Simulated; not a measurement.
# Band-structure calculation, with input and output: Ti3O5 (part 2 of 2)

Ti3O5 (16 atoms in the cell); DFT PBEsol, scalar-relativistic, plane waves, PAW, no spin polarisation; cutoff 420 eV, 8×8×6 k-mesh, Gaussian smearing of 0.1 eV. The structure derives from a Materials Project entry.

Geometry of the input (Å; fractional positions):
```
4.9990  0.0001  -0.0001
2.4994  5.0279  0.0043
0.0000  2.7045  6.6450
Ti 0.8860  0.2541  0.7830
Ti 0.8599  0.2541  0.2830
Ti 0.1401  0.7459  0.7170
Ti 0.1140  0.7459  0.2170
Ti 0.5000  1.0000  0.5000
Ti 0.5000  1.0000  -0.0000
O  0.4736  0.3799  0.8469
O  0.6856  -0.0000  0.2500
O  0.2392  0.8365  0.4407
O  0.9243  0.8365  0.9407
O  0.5264  0.6201  0.1531
O  0.7608  0.1635  0.5593
O  0.3144  -0.0000  0.7500
O  0.8535  0.6201  0.6531
O  0.0757  0.1635  0.0593
O  0.1465  0.3799  0.3469
```

Output, continued
```
  k-point 0: bands = ["-45.7186", "-45.6961", "-45.6656", "-45.6514", "-45.5993", "-45.5950", "-22.4141", "-22.4037", "-22.3648", "-22.3390", "-22.3295", "-22.1919", "-22.1348", "-22.1204", "-22.1040", "-22.0641", "-22.0615", "-22.0302", "-21.9670", "-21.9073", "-21.8613", "-21.8534", "-21.8423", "-21.8220", "-8.3871", "-7.3119", "-7.2448", "-7.1300", "-7.0208", "-6.9400", "-6.8009", "-6.7546", "-6.5611", "-6.5084", "4.4144", "4.6788", "5.1298", "5.1717", "5.3841", "5.4156", "5.5417", "5.6913", "5.7597", "5.7703", "5.9050", "6.1381", "6.1923", "6.4514", "6.4579", "6.4698", "7.0095", "7.2301", "7.2485", "7.3731", "7.5808", "7.6110", "7.7285", "7.7778", "7.8760", "8.6116", "8.7573", "8.8512", "8.8558", "8.8836", "12.4507", "12.5858", "12.6164", "12.7594", "12.9560", "12.9864", "13.1738", "13.2881", "13.3837", "13.4029", "13.4541", "13.5162", "13.7049", "13.8513", "13.9718", "14.3918", "14.4310", "14.7631", "15.1569", "15.4686", "15.5637", "15.6149", "15.8377", "15.9038", "15.9550", "16.0211", "16.3731", "16.7434", "16.9301", "17.2042", "17.2482", "20.4591", "20.5408", "20.9080", "21.7938", "22.4166", "22.9963", "23.0422", "23.4009", "23.4601", "24.1380", "24.4865"]
  k-point 1: bands = ["-45.7174", "-45.6982", "-45.6641", "-45.6520", "-45.5990", "-45.5952", "-22.4157", "-22.4071", "-22.3601", "-22.3407", "-22.3169", "-22.2018", "-22.1333", "-22.1169", "-22.1025", "-22.0655", "-22.0611", "-22.0362", "-21.9628", "-21.9077", "-21.8596", "-21.8552", "-21.8433", "-21.8254", "-8.3353", "-7.4258", "-7.2887", "-7.0763", "-7.0020", "-6.8861", "-6.7971", "-6.7655", "-6.5724", "-6.5140", "4.4395", "4.7042", "5.0914", "5.1867", "5.3656", "5.4953", "5.5519", "5.5829", "5.5869", "5.8422", "6.0213", "6.0749", "6.3010", "6.3405", "6.4584", "6.5908", "6.9980", "7.1348", "7.2427", "7.4017", "7.5205", "7.6488", "7.8159", "7.8814", "7.9983", "8.5659", "8.5942", "8.8164", "8.8192", "8.8328", "12.4777", "12.4817", "12.6649", "12.8398", "12.9137", "12.9785", "13.1820", "13.1945", "13.3221", "13.4496", "13.5610", "13.5759", "13.7316", "13.8231", "13.9619", "14.3775", "14.4301", "14.7066", "15.2007", "15.4297", "15.5579", "15.6959", "15.7767", "15.9546", "16.0315", "16.0790", "16.4339", "16.8733", "16.9132", "17.1228", "17.1761", "19.7829", "20.9246", "21.1247", "21.6981", "22.4549", "22.9955", "23.1389", "23.3005", "23.5791", "24.3067", "24.4982"]
  k-point 2: bands = ["-45.7140", "-45.7032", "-45.6606", "-45.6539", "-45.5982", "-45.5960", "-22.4178", "-22.4131", "-22.3512", "-22.3412", "-22.2903", "-22.2265", "-22.1253", "-22.1099", "-22.1017", "-22.0825", "-22.0543", "-22.0432", "-21.9505", "-21.9153", "-21.8560", "-21.8547", "-21.8459", "-21.8338", "-8.1872", "-7.6958", "-7.2275", "-7.0923", "-6.9538", "-6.8520", "-6.7838", "-6.7594", "-6.5861", "-6.5325", "4.5435", "4.7721", "5.0844", "5.1532", "5.2294", "5.3768", "5.4098", "5.4527", "5.7309", "5.9447", "6.0893", "6.1275", "6.3268", "6.4165", "6.5286", "6.6626", "6.9605", "7.0527", "7.1444", "7.4046", "7.5373", "7.8398", "7.8868", "8.0291", "8.0755", "8.3664", "8.4623", "8.6096", "8.7689", "8.8011", "12.3996", "12.4682", "12.7103", "12.8092", "12.9282", "12.9791", "13.1356", "13.2309", "13.3707", "13.4445", "13.6466", "13.6497", "13.7849", "13.7958", "13.9643", "14.3077", "14.4037", "14.5917", "15.3014", "15.4278", "15.5415", "15.6002", "16.0171", "16.0195", "16.0687", "16.1925", "16.5529", "16.8300", "16.9304", "16.9921", "17.3738", "18.9518", "21.1547", "21.4842", "21.5227", "22.6741", "22.8156", "23.2361", "23.2380", "24.0454", "24.1419", "24.3873"]
  k-point 113: bands = ["-45.6991", "-45.6991", "-45.6576", "-45.6576", "-45.6064", "-45.6064", "-22.4541", "-22.4541", "-22.2874", "-22.2874", "-22.2306", "-22.2306", "-22.1458", "-22.1458", "-22.0975", "-22.0975", "-22.0648", "-22.0648", "-21.9314", "-21.9314", "-21.8589", "-21.8589", "-21.8408", "-21.8408", "-7.5036", "-7.5036", "-7.2767", "-7.2767", "-7.0498", "-7.0498", "-6.9390", "-6.9390", "-6.5917", "-6.5917", "4.6164", "4.6164", "5.0396", "5.0396", "5.4464", "5.4464", "5.5518", "5.5518", "5.9724", "5.9724", "6.2133", "6.2133", "6.3453", "6.3453", "6.7057", "6.7057", "7.0390", "7.0390", "7.2840", "7.2840", "7.5050", "7.5050", "7.7366", "7.7366", "8.0125", "8.0125", "8.4360", "8.4360", "8.7314", "8.7314", "12.1090", "12.1090", "12.7842", "12.7842", "13.0926", "13.0926", "13.3830", "13.3830", "13.4440", "13.4440", "13.6259", "13.6259", "13.9422", "13.9422", "14.1076", "14.1076", "14.5238", "14.5238", "15.4145", "15.4145", "15.6593", "15.6593", "15.8419", "15.8419", "16.2150", "16.2150", "16.4341", "16.4341", "16.8123", "16.8123", "19.6166", "19.6166", "20.1987", "20.1987", "21.7273", "21.7273", "22.8809", "22.8809", "23.9869", "23.9869", "24.3869", "24.3869"]
--- Löwdin populations: 16 sites ---
  site symbol       q [e]
     0     Ti     10.8147
     1     Ti     10.8147
     2     Ti     10.8147
     3     Ti     10.8147
     4     Ti     10.8403
     5     Ti     10.8403
     6      O      6.6423
     7      O      6.6696
     8      O      6.6720
     9      O      6.6720
    10      O      6.6423
    11      O      6.6720
    12      O      6.6696
    13      O      6.6423
    14      O      6.6720
    15      O      6.6423
  spilling = 0.003519 (of n_electrons = 132.000000)
```

File populations.tsv
```
# site	symbol	l	j	q
# orbitals = lowdin
# n_electrons = 132.000000
# spilling = 0.003519
0	Ti	0_3S	-	1.925374
0	Ti	0_4S	-	0.443260
0	Ti	1_3P	-	5.987072
0	Ti	2_3D	-	2.458968
1	Ti	0_3S	-	1.925374
1	Ti	0_4S	-	0.443260
1	Ti	1_3P	-	5.987072
1	Ti	2_3D	-	2.458968
2	Ti	0_3S	-	1.925374
2	Ti	0_4S	-	0.443260
2	Ti	1_3P	-	5.987072
2	Ti	2_3D	-	2.458968
3	Ti	0_3S	-	1.925374
3	Ti	0_4S	-	0.443260
3	Ti	1_3P	-	5.987072
3	Ti	2_3D	-	2.458968
4	Ti	0_3S	-	1.926843
4	Ti	0_4S	-	0.452788
4	Ti	1_3P	-	5.989176
4	Ti	2_3D	-	2.471479
5	Ti	0_3S	-	1.926843
5	Ti	0_4S	-	0.452788
5	Ti	1_3P	-	5.989176
5	Ti	2_3D	-	2.471479
6	O	0_2S	-	1.740098
6	O	1_2P	-	4.902162
7	O	0_2S	-	1.735273
7	O	1_2P	-	4.934336
8	O	0_2S	-	1.741318
8	O	1_2P	-	4.930689
9	O	0_2S	-	1.741318
9	O	1_2P	-	4.930689
10	O	0_2S	-	1.740098
10	O	1_2P	-	4.902162
11	O	0_2S	-	1.741318
11	O	1_2P	-	4.930689
12	O	0_2S	-	1.735273
12	O	1_2P	-	4.934336
13	O	0_2S	-	1.740098
13	O	1_2P	-	4.902162
14	O	0_2S	-	1.741318
14	O	1_2P	-	4.930689
15	O	0_2S	-	1.740098
15	O	1_2P	-	4.902162
```

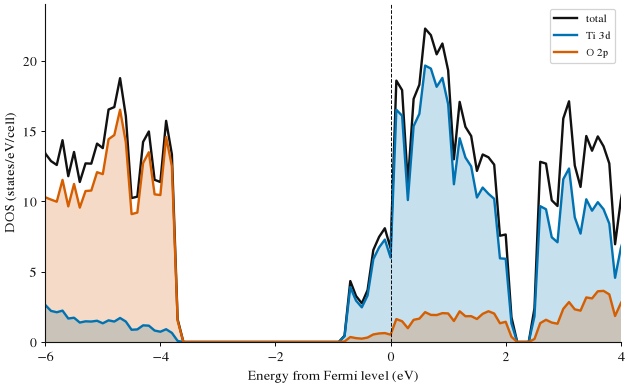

Figure 1. Density of states (projected on Löwdin-orthogonalised atomic shells), with energies from the Fermi level. There are states at the Fermi level: a metal at this level of theory.

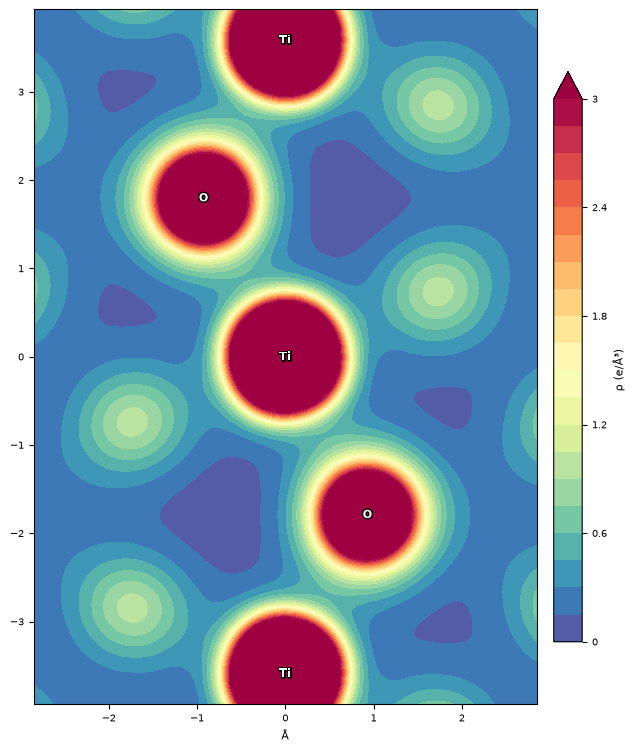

Figure 2. Valence electron density on the (100) plane of the conventional cell. Ti–O (2.02 Å): the density is about 0.58 e/Å³ at the midpoint. Away from the nuclei the density in this plane falls to 0.07 e/Å³ at its lowest. The fields are those of the smooth PAW valence density.

Key numbers

| quantity | value |
| --- | --- |
| outcome | converged |
| space group (tolerance 0.01 Å) | C2/c (15) |
| electrons treated | 132 |
| free energy | −20474.9457 eV |
| Fermi energy | 12.616 eV |
| gap on the k-point mesh | none (metallic) |
| pressure | −0.01 GPa |
| largest force (length of the vector) | 0.001 eV/Å |
| wall time | 44 s (CPU time 2.9 min) |
| peak memory | 3.4 GiB |

Remarks

The program warns: the structure was made exactly symmetric.

Hardware: 4 threads of AMD EPYC 9R45 (Zen 5). The host was shared, and the program was a development build.
